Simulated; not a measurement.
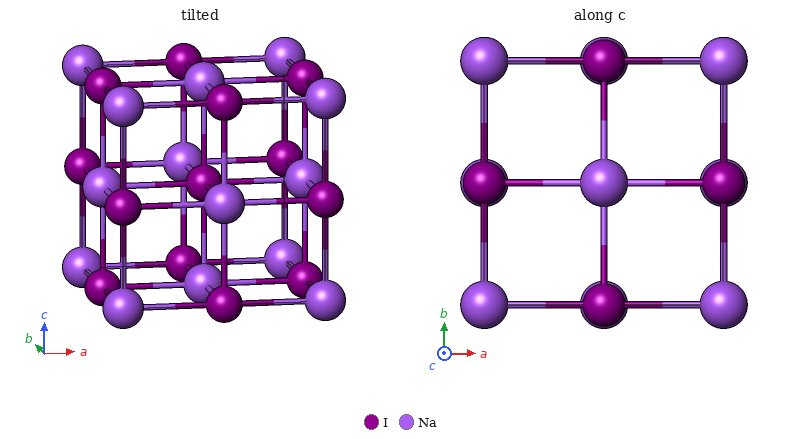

Ball-and-stick model, viewed slightly off an axis and along the c axis. Atoms at the boundary of the drawn cell (a repeat of the simulation cell) (the box) are drawn once for each face, edge or corner they touch.

NaI, a = 6.459 Å, b = 6.583 Å, c = 6.459 Å, α = 90.00°, β = 90.00°, γ = 90.00°. Strictly the space group is I4/mmm (No. 139, within 0.01 Å). It is a distorted form of a face-centred cubic structure, space group Fm-3m (No. 225) within 0.25 Å: rock salt (NaCl type). It goes back to a structure based on an entry of the Crystallography Open Database. The cell was then strained or its atoms displaced on purpose. The program was used for an electronic-structure calculation on it.

This one geometry was computed with an electronic-structure code (DFT, plane waves, PAW) at three levels of theory: r2SCAN, PBE and HSE06. It was relaxed with r2SCAN and then strained.

How does the band gap change with the level of theory?

PBE: a gap of 3.60 eV, direct; r2SCAN: a gap of 4.38 eV, direct; HSE06: a gap of 4.62 eV, direct.

Collect the results in a table.

| level | cutoff (eV) | k-mesh of the run's cell | gap (eV) | pressure (GPa) |
| --- | --- | --- | --- | --- |
| r2SCAN | 500 | 8×8×8 | 4.38 | -0.3 |
| PBE | 420 | 8×8×8 | 3.60 | 0.2 |
| HSE06 | 420 | 6×6×6 | 4.62 | -0.1 |

Gaps are taken on the k-mesh, the band path or extra points of each run.

Wall times with 2 atoms in the input: PBE single point, 1.6 s; r2SCAN single point, 3.1 s; HSE06 single point, 43 s. They ran on 4 threads of Intel Xeon Platinum 8259CL (Skylake/Cascade Lake). The times give a sense of scale, and aren't a controlled comparison. The hosts were shared with other jobs. The program was a development build.
